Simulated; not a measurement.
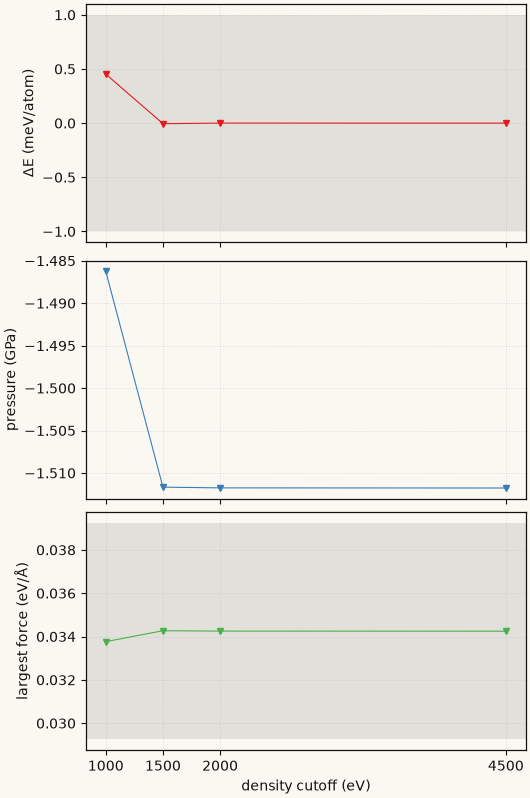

Convergence test: the density cutoff is varied and all else is held.
System: TiO (P-62m, 6 atoms in the cell).
Method: DFT r2SCAN, scalar-relativistic, plane waves, PAW; cutoff 500 eV, 12×12×12 k-mesh, Gaussian smearing of 0.1 eV.
ΔE is the free energy less its value at the largest setting, 4500 eV.
Dashed lines or grey bands mark the tolerance: 1 meV/atom and 0.005 eV/Å.

### From which setting is the free energy converged to 1 meV/atom?

The free energy is within 1 meV/atom of the largest setting's value at every setting shown, 1000 eV included. The largest deviation is 0.5 meV/atom.

### And the pressure, to 0.1 GPa?

The pressure is within 0.1 GPa of the largest setting's value at every setting shown, 1000 eV included. The largest deviation is 0.03 GPa.

### How does the largest force behave (tolerance 0.005 eV/Å)?

The largest force is within 0.005 eV/Å of the largest setting's value at every setting shown, 1000 eV included. The largest deviation is 0.0005 eV/Å.

Cost: 4 timed runs behind this (r2SCAN single point; inputs of 6 atoms) needed 96 s to 2.1 min of wall time each, on one thread of Intel Xeon at 2.5 GHz (Skylake/Cascade Lake). The hosts were shared, and the program was a development build.
